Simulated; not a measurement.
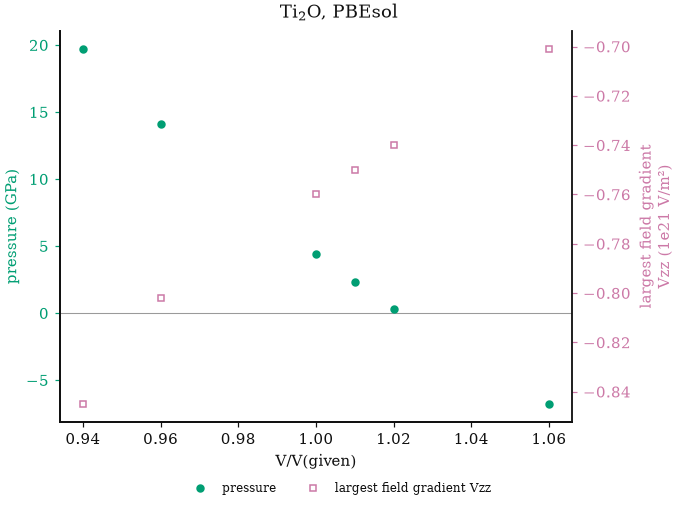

The plot gives the computed pressure and largest field gradient Vzz against V/V(given) for Ti₂O, space group P-3m1 (No. 164).

Cell as given: a = 2.919 Å, b = 2.919 Å, c = 4.713 Å, α = 90.00°, β = 90.00°, γ = 120.00°; 3 atoms.

How it was computed, with an electronic-structure code: periodic Kohn-Sham DFT of a crystal at fixed atoms, scaled to the stated factor times the given cell; pressure positive in compression. Level: PBEsol.

| setting | value |
| --- | --- |
| method | all-electron PAW |
| relativity | scalar |
| k mesh | 13×13×7 |
| occupations | Fermi–Dirac |
| smearing width | 0.05 eV |
| nucleus | Gaussian |

V(given) is 11.60 Å³/atom.

The points at V/V(given) 0.98, 0.99 and 1.04 are left out of the plot. What values does the calculation give there?

| V/V(given) | pressure (GPa) | largest field gradient Vzz (1e21 V/m²) |
| --- | --- | --- |
| 0.98 | 9.0 | −0.781 |
| 0.99 | 6.7 | −0.771 |
| 1.04 | −3.4 | −0.720 |

Limits of the calculation: no gap: field gradients move with the k mesh; the atomic fractions, and in a volume scan the shape, are frozen while scaling, which makes layered, chain and framework solids too stiff.

Timing: 9 timed runs behind this (inputs of 3 atoms) took 17 to 31 s of wall time each (median 22 s), on one thread of Arm Neoverse V2 or Intel Xeon Platinum 8488C (Sapphire Rapids). Launch command: `dft run input.yaml --threads 1 --pin off --max-ram 4096MiB --backend cpu --events-out ev --progress --plain --runs-dir out`. The hosts were shared with other jobs. The program was a development build.
